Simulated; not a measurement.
# Single-point calculation, with input and output: HgTe

- system: HgTe (P3₁21, 6 atoms in the cell)
- method: DFT r2SCAN, scalar-relativistic, plane waves, PAW, no spin polarisation

The structure derives from a Materials Project entry.

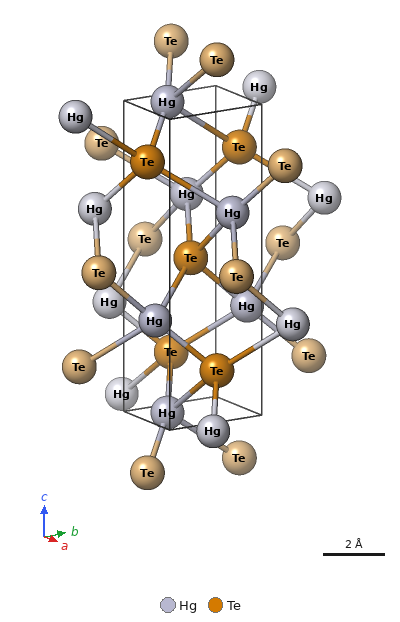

*The structure as given in the input (ball-and-stick view of the cell of the calculation, seen slightly off an axis; neighbours outside the cell are drawn fainter). An atom can appear more than once, as a periodic image.*

### Summary

| quantity | value |
| --- | --- |
| outcome | converged |
| space group (tolerance 0.01 Å) | P3₁21 (152) |
| electrons treated | 108 |
| free energy | −62468.9301 eV |
| Fermi energy | 9.272 eV |
| gap on the k-point mesh | 0.87 eV |
| pressure | −0.15 GPa |
| largest force (length of the vector) | 0.032 eV/Å |
| hardware | 2 threads of Arm Neoverse N1, 98 GiB of memory available, shared host |
| wall time | 90 s (CPU time 3 min) |
| peak memory | 0.9 GiB |

Spin–orbit coupling is left out, which matters for Hg.

### Input
```yaml
crystal:
  lattice:
    - [4.6554375016, 0.0, 0.0]
    - [-2.3277187508, 4.0317271421, 0.0]
    - [0.0, 0.0, 10.42318864]
  atoms:
    - { symbol: Hg, position: [0.31614153, 0.31614153, 0.0] }
    - { symbol: Hg, position: [0.0, 0.68385847, 0.66666667] }
    - { symbol: Hg, position: [0.68385847, 0.0, 0.33333333] }
    - { symbol: Te, position: [0.48557095, 0.48557095, 0.5] }
    - { symbol: Te, position: [0.0, 0.51442905, 0.16666667] }
    - { symbol: Te, position: [0.51442905, 0.0, 0.83333333] }
basis:
  ecutwfc: 500
  fft_grid_basis: typed
kpoints:
  mp_grid: { grid: [6, 6, 4] }
hamiltonian:
  xc: r2scan
  pseudopotentials: { kind: paw }
scf:
  occupations: { method: gaussian, width: 0.05 }
output:
  forces: true
  stress: true
  eigenvalues: true
  bader: true
  write_density: true
  volumetric_format: npy
  elf: true
```

Launched with:
```bash
dft run input.yaml --threads 2 --pin off --max-ram 4096MiB --backend cpu --events-out ev --progress --plain --runs-dir out
```

### The program's output
```
Engine: dft, aarch64-unknown-linux-gnu
Pseudopotentials: kind: paw
Pseudopotential: Hg, paw, valence charge 20, recommended cutoff 500 eV (meta_gga), Hg.paw
Pseudopotential: Te, paw, valence charge 16, recommended cutoff 500 eV (meta_gga), Te.paw
Functional definition: r2SCAN
  parameter k0 = 0.174
  parameter k1 = 0.065
  parameter a1 = 4.9479
  exchange = r2scan_x(k0 = k0, k1 = k1, a1 = a1)
  correlation = r2scan_c
Crystal: 6 atoms, lattice volume = 195.638 Å³
Basis set: ecut = 500 eV, 4977 PW (Γ), exchange–correlation on 144×144×320 points (64 copies of the dense FFT grid, shifted against one another)
Bands: 65, of which v1, the nominal top of the filled ones, is band 54 counted from 1 (53 counted from 0)
Symmetry: 6 space group operations
Space group: P3121 (ITA 152), of the structure as read, at distance tolerance 5.8e-5 Å
k-points: 24 of 144 (time reversal used)
Non-local potential: Hg, projectors of the file, l = 0: 3, l = 1: 2, l = 2: 2, l = 3: 1
Non-local potential: Te, projectors of the file, l = 0: 2, l = 1: 2, l = 2: 2, l = 3: 2
PAW form: soft (Blöchl's): semilocal exchange-correlation on the pseudo side does not see the compensation charge
PAW frozen core: Hg, regenerated for the run's functional (the file was generated under x = pbe(κ = 0.804, μ = 0.2195149727645171), c = pbe(β = 0.06672455060314922))
PAW frozen core: Te, regenerated for the run's functional (the file was generated under x = pbe(κ = 0.804, μ = 0.2195149727645171), c = pbe(β = 0.06672455060314922))
PAW one-centre angular grid: Hg, 590 points (default); XC on 160 Gauss nodes
PAW one-centre angular grid: Te, 590 points (default); XC on 160 Gauss nodes
Initial density: superposition of atomic densities (neutral atoms: chi_scale 0, normalization atom), corrected by the library's trained network
Initial wavefunctions: pseudopotential atomic-orbital guess
Functional: x = r2scan, c = r2scan; τ floored in thin density (d = 2e-4 eV/Å³)
SCF iter   1: F=—  HF=-62468.920347 eV  |F-HF|=—  |Δ(HF+E_count)|=         —  Δρ=6.36e-3  dr2=5.30e-2  dr2_τ=4.55e-2  ethr=1.77e-3  ⟨swp⟩=6.7  Hψ=6248  notcnv=0  defer=24
preconditioner: auto → Resta (q_TF=auto, 2.471 Å⁻¹)  ε∞=4.3  [insulator: Δε(μ)=0.851 eV  Ē_g=10.664 eV  σ=0.050 eV  W_gap=1.00  n_scr=50 (ndim 8)  ℏωp=19.5 eV  f_vac=0.071  D(μ)=0.00/eV (n_scr^D=0)  ε∞_Penn≈4.3]
SCF iter   2: F=—  HF=-62468.927329 eV  |F-HF|=—  |Δ(HF+E_count)|=   6.98e-3  Δρ=3.03e-3  dr2=8.86e-3  dr2_τ=2.12e-3  ethr=4.90e-5  ⟨swp⟩=2.0  Hψ=2593  notcnv=0  defer=119
SCF iter   3: F=—  HF=-62468.929717 eV  |F-HF|=—  |Δ(HF+E_count)|=   2.39e-3  Δρ=9.33e-4  dr2=1.26e-3  dr2_τ=3.85e-5  ethr=8.20e-6  ⟨swp⟩=2.2  Hψ=2025  notcnv=0  defer=119
SCF iter   4: F=—  HF=-62468.930181 eV  |F-HF|=—  |Δ(HF+E_count)|=   4.63e-4  Δρ=1.42e-4  dr2=2.50e-5  dr2_τ=6.05e-6  ethr=1.16e-6  ⟨swp⟩=2.0  Hψ=2089  notcnv=0  defer=119
SCF iter   5: F=—  HF=-62468.930132 eV  |F-HF|=—  |Δ(HF+E_count)|=   4.91e-5  Δρ=5.32e-5  dr2=4.25e-6  dr2_τ=2.90e-7  ethr=2.32e-8  ⟨swp⟩=2.0  Hψ=2449  notcnv=0  defer=119
SCF iter   6: F=—  HF=-62468.930136 eV  |F-HF|=—  |Δ(HF+E_count)|=   4.50e-6  Δρ=1.15e-5  dr2=2.14e-7  dr2_τ=1.75e-8  ethr=3.94e-9  ⟨swp⟩=3.0  Hψ=3314  notcnv=0  defer=119
SCF iter   7: F=-62468.930136 eV  HF=-62468.930136 eV  |F-HF|=1.07e-8  |Δ(HF+E_count)|=   3.50e-7  Δρ=2.55e-6  dr2=1.34e-8  dr2_τ=7.75e-10  ethr=9.26e-11  ⟨swp⟩=11.5  Hψ=7273  notcnv=0
SCF 1 converged in 7 iterations: F = -62468.930136 eV  dr2 = 1.34e-8
  greatest PAW one-centre occupation: 1.001 electrons in one spin orbital (limit 2), on the Hg atom at site 2 (counted from 0), in its partial waves of l = 0
```

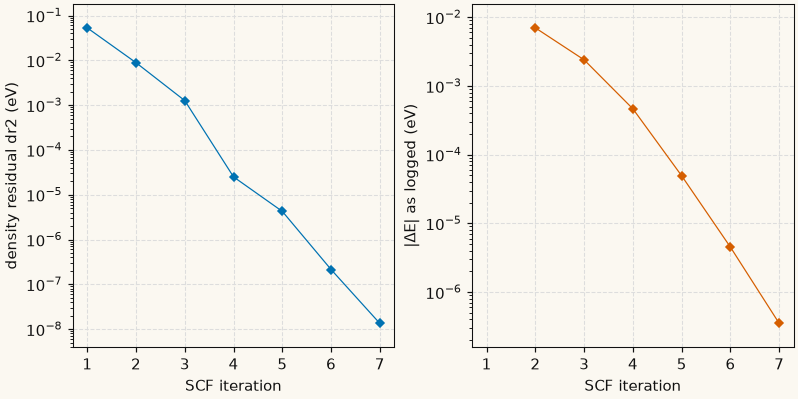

*Convergence of the self-consistent field: density residual dr2 and size of the energy change against the SCF iteration.*

The residual falls at every step.

```
SCF converged after 7 iterations
Free energy (F): -62468.930136 eV
Harris-Foulkes:  -62468.930136 eV  (|F-HF|=1.07e-8)
Internal energy: -62468.930136 eV  (E = F + TS)
E sigma→0 (E₀):  -62468.930136 eV
Fermi energy:    9.272278 eV
--- Per-component energies (eV) ---
  E_band       = -2360.748925
  E_kinetic    = 2349.594828
  E_local      = -13443.828762  (includes V_loc(G=0)·N_el)
  E_nonlocal   = -708.399825
  E_hartree    = 6559.877900
  E_xc         = -968.046282
  E_vxc        = -1201.717376  (∫ρ·V_xc dr)
  E_paw        = -43974.333705  (= ΣΔE_a)
  E_vpaw       = -2556.907737  (= ΣTr[D̂ρ^β])
  E_aug_tail   = 0.001066  (compensation charges beyond the density's cutoff)
  E_vtau       = 80.744048  (kinetic-family band-sum trace: ∫τ·v_τ [+ j·A + Jᵃ·Aᵃ] dr)
  E_ewald      = -12284.203141
  E_core_change = 0.407783  (= ΣΔE_core)
  E_smearing   = -0.000000  (= −TS)
  E_closure    = 0.000000  (closes the sum)
  Σ components = -62468.930136   (vs F -62468.930136, Δ=0.00e0)
--- Forces (eV/Å), atoms counted from 1 ---
  atom   1  Hg    -0.00668458    -0.01157803     0.00000000
  atom   2  Hg    -0.00668458     0.01157803    -0.00000000
  atom   3  Hg     0.01336916    -0.00000000     0.00000000
  atom   4  Te     0.01623503     0.02811990    -0.00000000
  atom   5  Te     0.01623503    -0.02811990     0.00000000
  atom   6  Te    -0.03247006     0.00000000     0.00000000
  max |Σ_I F_I| component: 6.94e-17 eV/Å
--- Stress (GPa, compression-positive) ---
       -0.095610       0.000000      -0.000000
        0.000000      -0.095610       0.000000
       -0.000000       0.000000      -0.260527
  P = ⅓ Tr σ = -0.1506 GPa (-1.506 kbar)
--- Band table (eV; the first three rows and the last of 24) ---
  k-point 0: bands = ["-108.2759", "-108.2759", "-108.2759", "-56.2018", "-56.2018", "-56.2017", "-56.0719", "-56.0718", "-56.0718", "-56.0629", "-56.0629", "-56.0628", "-28.5663", "-28.5663", "-28.5650", "-28.5587", "-28.5585", "-28.5585", "-28.4635", "-28.4635", "-28.4634", "-28.4173", "-28.4171", "-28.4171", "-28.4041", "-28.4041", "-28.4039", "-3.3892", "-2.4990", "-2.4990", "1.3101", "1.3101", "1.5892", "1.6075", "1.6075", "1.7398", "1.8297", "1.8327", "1.8327", "2.0015", "2.0015", "2.0358", "2.0592", "2.0592", "2.0830", "4.2940", "4.2940", "7.1398", "7.1437", "7.5866", "7.5866", "8.6304", "8.6581", "8.6581", "9.7072", "11.3724", "11.3724", "12.3036", "12.3036", "13.1561", "13.8053", "13.8053", "14.6082", "15.8196", "16.1755"]
  k-point 1: bands = ["-108.2759", "-108.2759", "-108.2759", "-56.2019", "-56.2018", "-56.2017", "-56.0719", "-56.0718", "-56.0718", "-56.0630", "-56.0629", "-56.0628", "-28.5665", "-28.5659", "-28.5651", "-28.5586", "-28.5585", "-28.5585", "-28.4635", "-28.4634", "-28.4634", "-28.4172", "-28.4172", "-28.4171", "-28.4042", "-28.4040", "-28.4039", "-3.3248", "-2.8470", "-2.1838", "1.0772", "1.4559", "1.5616", "1.6194", "1.6664", "1.7571", "1.7880", "1.8272", "1.8524", "1.9938", "2.0176", "2.0247", "2.0452", "2.0760", "2.0870", "3.9232", "4.9146", "6.5261", "7.4292", "7.5510", "7.5982", "8.5680", "8.6082", "8.7803", "10.0059", "11.0956", "11.4276", "11.8896", "13.0231", "13.2045", "13.5448", "14.1317", "14.5370", "15.6311", "15.8309"]
  k-point 2: bands = ["-108.2759", "-108.2759", "-108.2759", "-56.2019", "-56.2018", "-56.2018", "-56.0719", "-56.0719", "-56.0718", "-56.0630", "-56.0629", "-56.0629", "-28.5666", "-28.5654", "-28.5654", "-28.5586", "-28.5586", "-28.5585", "-28.4635", "-28.4634", "-28.4634", "-28.4172", "-28.4172", "-28.4170", "-28.4042", "-28.4039", "-28.4039", "-3.1372", "-3.1372", "-2.0480", "0.9579", "1.5134", "1.5134", "1.6414", "1.7431", "1.7431", "1.7573", "1.8395", "1.8395", "2.0050", "2.0050", "2.0255", "2.0397", "2.0871", "2.0871", "3.8041", "5.7089", "5.7089", "7.5339", "7.5493", "7.5493", "8.5644", "8.5644", "8.8373", "10.5935", "10.5935", "11.3824", "11.7985", "13.3209", "13.3209", "13.9535", "13.9535", "14.3166", "15.4904", "15.4904"]
  k-point 23: bands = ["-108.2759", "-108.2759", "-108.2759", "-56.2019", "-56.2018", "-56.2018", "-56.0719", "-56.0719", "-56.0719", "-56.0629", "-56.0629", "-56.0629", "-28.5671", "-28.5651", "-28.5651", "-28.5586", "-28.5586", "-28.5582", "-28.4632", "-28.4632", "-28.4631", "-28.4171", "-28.4169", "-28.4169", "-28.4043", "-28.4043", "-28.4033", "-2.5607", "-2.5607", "-2.2736", "1.0593", "1.6953", "1.6953", "1.7337", "1.8241", "1.8241", "1.8284", "1.9091", "1.9091", "2.0633", "2.0799", "2.0799", "2.1313", "2.2334", "2.2334", "3.9267", "4.2775", "4.2775", "6.1656", "6.1656", "6.5759", "6.5759", "6.8099", "7.9645", "10.8124", "11.2867", "11.2867", "13.1348", "13.2029", "13.2029", "14.7427", "15.2317", "15.2317", "15.8883", "17.1214"]
--- Bader charges: 6 sites ---
  site symbol  charge [e]  shift [e]
     0     Hg      0.1760     0.0003
     1     Hg      0.1760     0.0003
     2     Hg      0.1760     0.0003
     3     Te     -0.1760     0.0003
     4     Te     -0.1760     0.0003
     5     Te     -0.1760     0.0003
  estimated error of the sums over rays = 2.7e-4 e
```

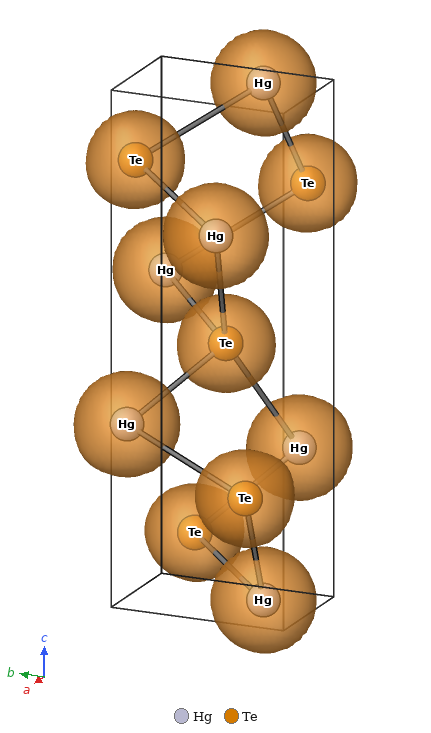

*Isosurface of the valence charge density (pseudo) at 0.6 e/Å³ (orange), seen at an oblique angle. Sticks mark near contacts. The outline is the cell set on symmetry axes.*

At this value the density breaks into separate islands; it holds about 80 % of the electrons treated as valence (semicore included). It is pinched off along the Hg–Te (2.72 Å) contacts. On the grid the lowest density along these lines, outside the cores, is 0.45 e/Å³ (Hg–Te, 2.72 Å). The plotted fields are those of the smooth pseudo-waves, so they aren't physical inside the PAW spheres.

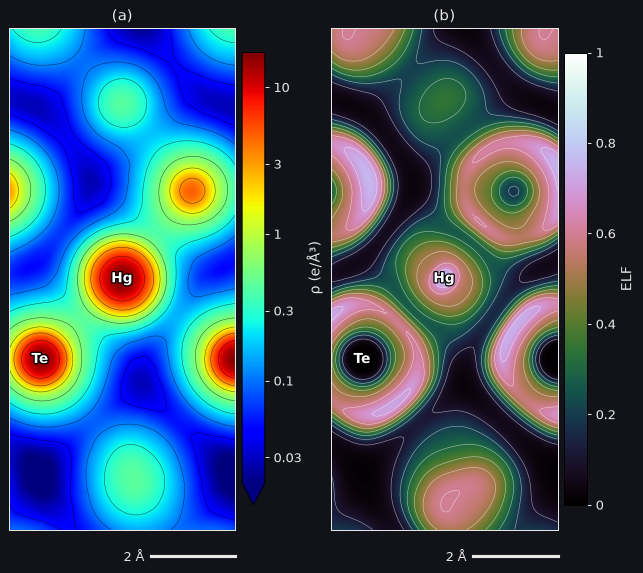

*(a) valence electron density; (b) ELF on the (101) plane of the conventional cell.*

Hg–Te (2.72 Å): ρ at the midpoint is about 0.45 e/Å³; the ELF peaks at about 0.60 in the valence shell of Te, 1.2 Å from its nucleus, and drops to about 0.25 between the two atoms. Away from the nuclei the density in this plane falls to 0.02 e/Å³ at its lowest. The strong features right at Hg lie inside the PAW spheres (semicore, d or f shells) and say nothing about bonding.
